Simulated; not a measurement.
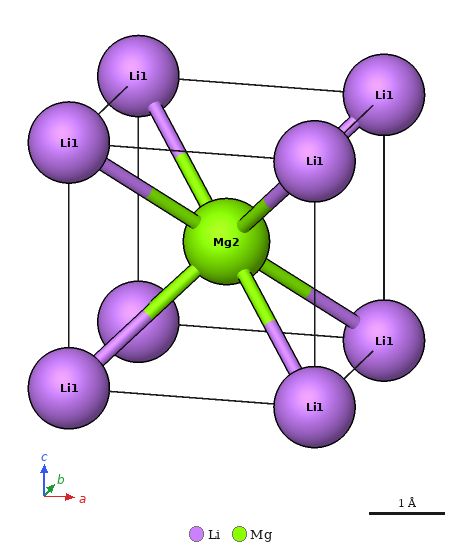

The starting point is a symmetric starting cell of LiMg. The picture is a ball-and-stick view of the cell of the calculation, seen slightly off an axis.

Computed with DFT PBE, scalar-relativistic, plane waves, PAW. Settings: plane-wave cutoff 420 eV; k-point mesh 12 × 12 × 12; occupations gaussian; smearing width 0.1 eV; no spin polarisation.

Change: All lengths are scaled by +2.3 % (volume +6.9 %), the atoms keeping their fractional coordinates. No relaxation follows. The starting cell wasn't computed here and needn't be at equilibrium, so the pressure needn't be due to the change alone.

The input:
```yaml
crystal:
  lattice:
    - [3.4923416013, 0.0, 0.0]
    - [0.0, 3.4923416013, 0.0]
    - [0.0, 0.0, 3.4923416013]
  atoms:
    - { symbol: Li, position: [0.0, 0.0, 0.0] }
    - { symbol: Mg, position: [0.5, 0.5, 0.5] }
basis:
  ecutwfc: 420
kpoints:
  mp_grid: { grid: [12, 12, 12] }
hamiltonian:
  xc: pbe
scf:
  occupations: { method: gaussian, width: 0.1 }
output:
  forces: true
  stress: true
  eigenvalues: true
```

Question: Predict the response.

Answer: The pressure is −1.2 GPa (not all of it need come from the change, since the unchanged cell can be under pressure at this level too). All forces vanish by symmetry. Some distances before and after: Li–Mg 2.958 → 3.024 Å. The space group stays Pm-3m (No. 221).

The changed structure in the same view:

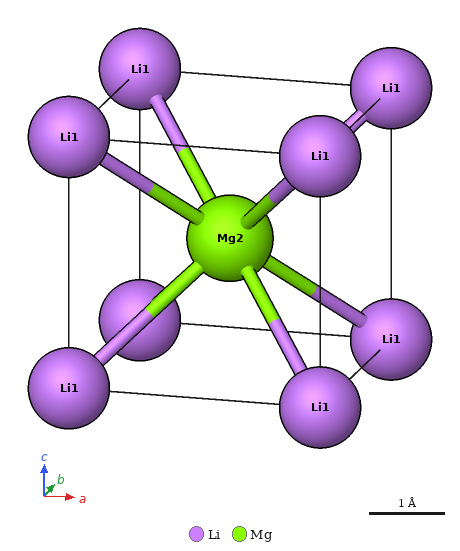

Cost: the PBE single point behind this (2 atoms in its input) took 1.8 s of wall time on one thread (processor not recorded). The program was a development build.
